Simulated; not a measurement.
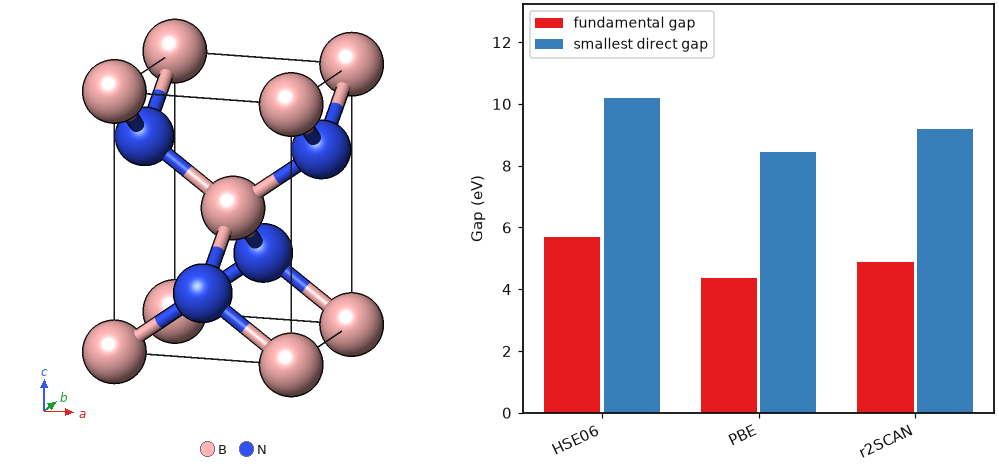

Gaps of BN, space group Imm2 (No. 44), 2 atoms in the cell, shear (xy) strain +2.6%, at several levels of theory on one cell (plane waves and PAW; edges over the mesh and the special points).

### How does the gap depend on the level, and does its kind change?

In rising order: PBE 4.37 eV, r2SCAN 4.89 eV and HSE06 5.70 eV. It is indirect at every level.

Run times: 3 timed runs behind this (inputs of 2 atoms) took 1.4 to 12 s of wall time each, on 4 threads of Arm Neoverse V1. The hosts were shared, and the program was a development build.
